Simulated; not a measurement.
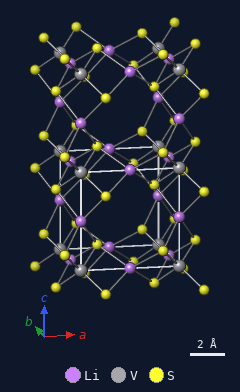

Starting structure of solid Li$_{3}$VS$_{4}$ (built on the database structure type). The picture is a ball-and-stick view of the cell of the calculation, repeated 1 × 1 × 2 with one cell outlined, seen slightly off an axis.

Method: DFT, PBE, plane waves, PAW.

The input:
```yaml
crystal:
  lattice:
    - [5.93306391, 0.0, 0.0]
    - [0.0, 5.93306391, 0.0]
    - [0.0, 0.0, 5.93306391]
  atoms:
    - { symbol: Li, position: [0.0, 0.0, 0.5] }
    - { symbol: Li, position: [0.0, 0.5, 0.0] }
    - { symbol: Li, position: [0.5, 0.0, 0.0] }
    - { symbol: V, position: [0.0, 0.0, 0.0] }
    - { symbol: S, position: [0.20900201, 0.20900201, 0.20900201] }
    - { symbol: S, position: [0.20900201, 0.79099799, 0.79099799] }
    - { symbol: S, position: [0.79099799, 0.20900201, 0.79099799] }
    - { symbol: S, position: [0.79099799, 0.79099799, 0.20900201] }
kpoints:
  mp_grid: { grid: [4, 4, 4] }
hamiltonian:
  xc: pbe
scf:
  occupations: { method: fermi_dirac, width: 0.02 }
relax:
  f_tol: 0.005
  cell: {}
```

Command:
```bash
dft run input.yaml --threads 4 --pin off --max-ram 5529MiB --backend cpu --events-out ev --progress --plain --runs-dir out
```

### What does the optimiser find from here?

The atoms keep their places relative to the cell (all moves are under 0.005 Å). The drawn cell changes as follows: a = b = c 5.933 → 5.967 Å (+0.6 %); the volume changes by +1.7 %. Some distances before and after: Li1–S5 2.461 → 2.475 Å, V4–S5 2.148 → 2.158 Å. The space group stays P-43m (No. 215). After 2 accepted moves (3 points after the start) the energy has fallen by 0.8 meV per atom. Largest force component: 0.11 eV/Å at the start, 0.001 eV/Å at the end. Pressure: 0.63 GPa at the start and 0.01 GPa at the end. At 1 point the geometry stayed and the basis and grid were re-selected for the new cell (energy shift of less than 0.05 meV per atom at most each time). The run took 3.4 s on 4 threads of Intel(R) Xeon(R) 6975P-C (Granite Rapids) (shared host), peak memory 0.52 GiB.

History of the run:

```tsv
step	E − E(0), meV/atom	largest force component, eV/Å	pressure, GPa	volume, Å³/atom	note
0	0.00	0.1088	0.63	26.106	
1	-0.68	0.0061	0.14	26.342	
2	-0.75	0.0010	0.01	26.560	
3	-0.78	0.0010	0.01	26.560	same geometry, new basis
```
